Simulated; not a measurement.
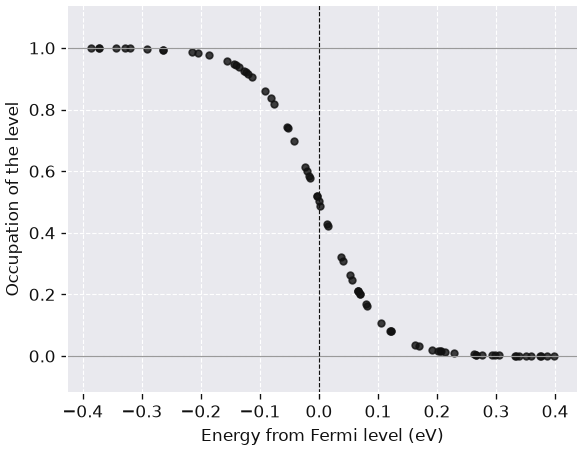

Occupations of the one-electron levels of the k mesh against their energy, from a run on SrCu₂As₂, space group I4/mmm, 5 atoms in the cell, with the program.

Q: Name the smearing function and its width.

A: Fermi-Dirac smearing with a width of 0.05 eV. The occupations stay between 0 and 1 and have long exponential tails; the slope at the Fermi level is 1/(4 × width).

Cost: the run behind this (5 atoms in its input) took 65 s on one thread of Intel Xeon at 2.5 GHz (Skylake/Cascade Lake). The host was shared with other jobs. The program was a development build.
